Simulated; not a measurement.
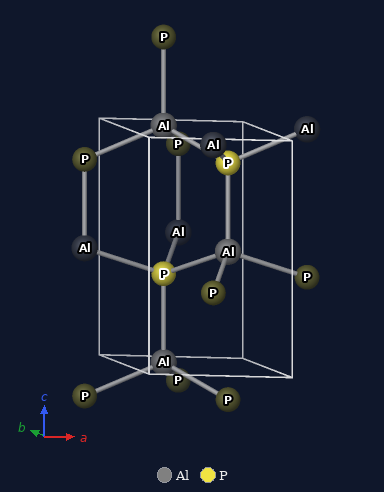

View slightly off an axis, drawn as a ball-and-stick model. The parallelepiped is the simulation cell. Atoms outside the box are added where they are bonded to one inside, in fainter colours.

```yaml
crystal:
  lattice:
    - [3.88762, 0.00000, 0.00000]
    - [-1.94381, 3.36678, 0.00000]
    - [0.00000, 0.00000, 6.38084]
  atoms:
    - { symbol: Al, position: [0.33333, 0.66667, 0.00005] }
    - { symbol: Al, position: [0.66667, 0.33333, 0.50005] }
    - { symbol: P, position: [0.33333, 0.66667, 0.37495] }
    - { symbol: P, position: [0.66667, 0.33333, 0.87495] }
```

Electronic-structure method: unnamed code, DFT PBE, scalar-relativistic, plane waves, PAW. Parameters: cutoff 420 eV, a 12×12×4 sampling of the Brillouin zone, Gaussian smearing of 0.02 eV, no spin polarisation.

What does a Bader analysis give?

Al +2.09 e; P -2.09 e.

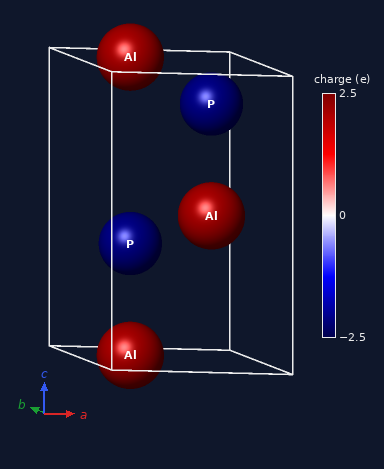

The atoms coloured by those charges.

The initial geometry was a structure listed in the Materials Project. Earlier steps of the study may have refined or changed the cell and positions. It was run through an electronic-structure code as a DFT input.

The PBE single point behind this (4 atoms in its input) took 1.8 min on one thread of Intel Xeon at 2.7 GHz, with a peak memory of 0.42 GiB. Launch command: `dft run input.yaml --threads 1 --pin off --max-ram 2560MiB --backend cpu --events-out ev --progress --plain --runs-dir out`. The host was shared, and the program was a development build.
